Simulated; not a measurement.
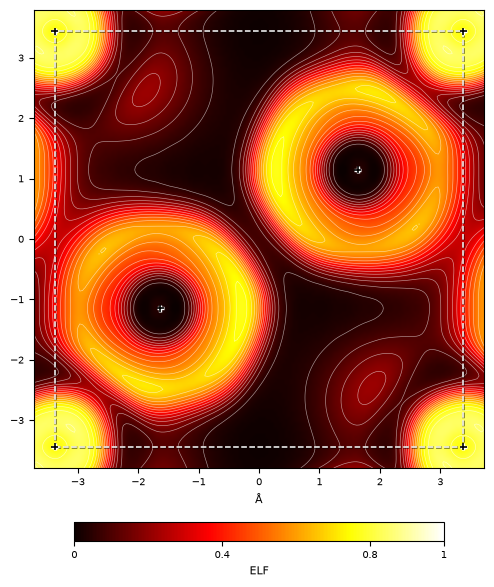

The electron localisation function on a plane through atoms (crosses mark nuclei in the plane).

These are results of an electronic-structure code, DFT, PBEsol, plane waves, PAW, not measurements.

Candidates:
A. HfTe2, a = 3.97 Å, b = 3.97 Å, c = 6.76 Å, α = 90.00°, β = 90.00°, γ = 120.00°. Space group P-3m1; started from the 1T (CdI2) bulk prototype, which need not be the ambient phase.
B. MoS2, a = 3.18 Å, b = 3.18 Å, c = 18.58 Å, α = 90.00°, β = 90.00°, γ = 120.00°. Space group R3m; started from the measured structure prototype, which need not be the ambient phase; computed pressure about −2 GPa in this cell; computed without spin polarisation.

> Which candidate gave the map?

Candidate A: HfTe2 on the (110) plane of the conventional cell, which holds Hf and Te. Hf–Te (2.88 Å): the ELF peaks at about 0.70 in the valence shell of Te, 1.3 Å from its nucleus, and is about 0.55 at the midpoint.

Of two timed runs behind this (PBEsol single point; inputs of 3 atoms), the shorter took 2.4 s of wall time and the longer 3.2 s, on 4 threads of Arm Neoverse N1. The hosts were shared, and the program was a development build.
